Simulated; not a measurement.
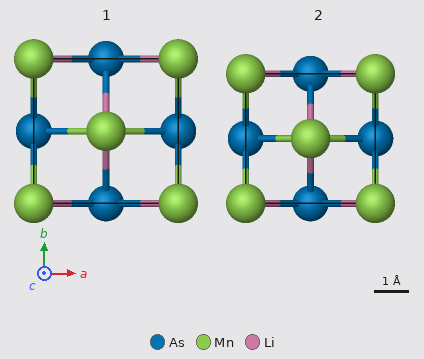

Two geometries of a crystal of LiMnAs (set up in P4/nmm), drawn at one scale. One is the start of a relaxation, the other its converged end. Style: ball-and-stick. Shown: the cell of the calculation, along the c axis.

Theory: Kohn-Sham DFT of a periodic cell, PBEsol, built-in PAW. (plane-wave cutoff 420 eV; k-point mesh 6 × 6 × 5; occupations fermi-dirac; smearing width 0.05 eV; collinear spin; cell and atoms relaxed; force threshold 0.01 eV/Å; at most 40 steps)

Which one is relaxed?

Answer. Structure 2 is the relaxed one. The run lets cell and atoms move. The largest moves relative to the cell, 0.085 Å, are those of As atoms. Mn and Li stay in place. The drawn cell changes as follows: a = b 4.263 → 3.823 Å (−10.3 %), c 6.179 → 6.124 Å (−0.9 %); the volume changes by −20.3 %. Some distances before and after: Mn–Mn 3.014 → 2.703 Å, As–Mn 2.604 → 2.368 Å, As–Li 2.662 → 2.535 Å. Among the angles between lasting bonds that change: As–Li–As 106.4° → 97.9°, As–Li–As 111.0° → 115.6°, As–Mn–As 109.9° → 107.7°. The space group stays P4/nmm (No. 129). Over 8 accepted moves (9 points after the start) the energy falls by 114 meV per atom. The largest force component goes from 0.8 to 0.00027 eV/Å. The pressure goes from −4.74 to −0.01 GPa. At 1 point the geometry stayed and the basis and grid were re-selected for the new cell (energy shift of 0.4 meV per atom at most each time). The run may lie on a higher electronic state than the lowest, so the end point isn't shown to be the ground-state structure.

Limits of the set-up: only the magnetic order of this start and cell was tried (total moment 3.2 μB per cell).

Timing: the PBEsol cell relaxation behind this (6 atoms in its input) needed 1.7 min (wall time) on 2 threads of Intel Xeon Platinum 8175M (Skylake/Cascade Lake), with a peak memory of 0.61 GiB. Command: `dft run input.yaml --threads 2 --pin off --max-ram 5632MiB --backend cpu --events-out ev --progress --plain --runs-dir out`. The host was shared, so the time is rough. The program was a development build.
